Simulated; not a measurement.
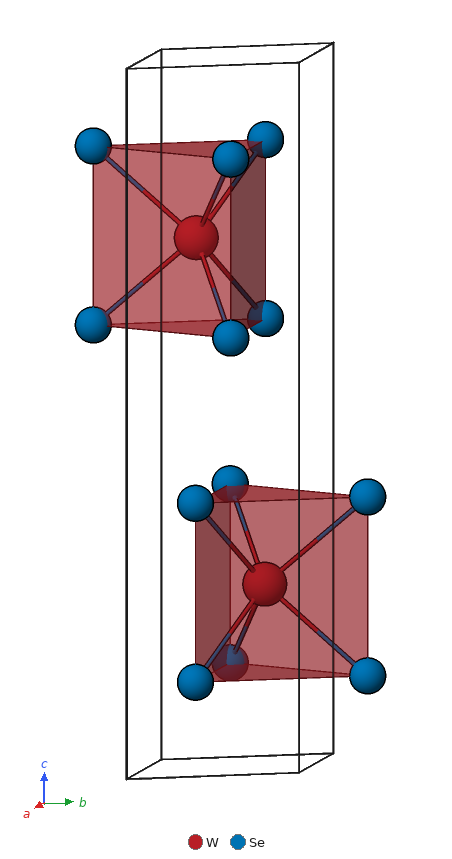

View slightly off an axis, drawn as a polyhedral model. The frame is the unit cell; atoms at its boundary are shown with their periodic copies. A few atoms beyond the faces are included.

WSe2, a = 3.300 Å, b = 3.340 Å, c = 13.149 Å, α = 90.00°, β = 90.00°, γ = 119.60°. Strictly the space group is Cmcm (No. 63, within 0.01 Å). It is a distorted form of a primitive hexagonal structure, space group P6_3/mmc (No. 194) within 0.25 Å: 2H molybdenite (MoS₂) type. It derives from a structure listed in the Materials Project. The cell was then strained or its atoms displaced on purpose. It was run through an electronic-structure code as a DFT input.

This one geometry was computed with an electronic-structure code (DFT, plane waves, PAW) at three levels of theory: r2SCAN, HSE06 and PBE.

Which level gives the highest pressure at this volume, and what does that say about its equilibrium volume?

Highest: PBE (2.0 GPa), which points to the largest equilibrium volume. Lowest, with the smallest volume: HSE06 (-2.2 GPa). Levels within 0.5 GPa of each other can't be told apart.

How does the band gap change with the level of theory?

PBE: a gap of 1.01 eV, indirect; r2SCAN: a gap of 1.13 eV, indirect; HSE06: a gap of 1.49 eV, indirect.

Collect the results in a table.

| level | cutoff (eV) | k-mesh of the run's cell | gap (eV) | pressure (GPa) |
| --- | --- | --- | --- | --- |
| r2SCAN | 500 | 12×12×2 | 1.13 | 0.0 |
| HSE06 | 420 | 6×6×2 | 1.49 | -2.2 |
| PBE | 420 | 12×12×2 | 1.01 | 2.0 |

Gaps are taken on the k-mesh, the band path or extra points of each run.

Wall time of the runs with 6 atoms in the input: PBE single point, 8.1 s; r2SCAN single point, 20 s; HSE06 single point, 2.3 min. They ran on 4 threads of Arm Neoverse V2. Launch command: `dft run input.yaml --threads 4 --pin off --max-ram 5529MiB --backend cpu --events-out ev --progress --plain --runs-dir out`. This isn't a like-for-like benchmark. The hosts were shared with other jobs. The program was a development build.
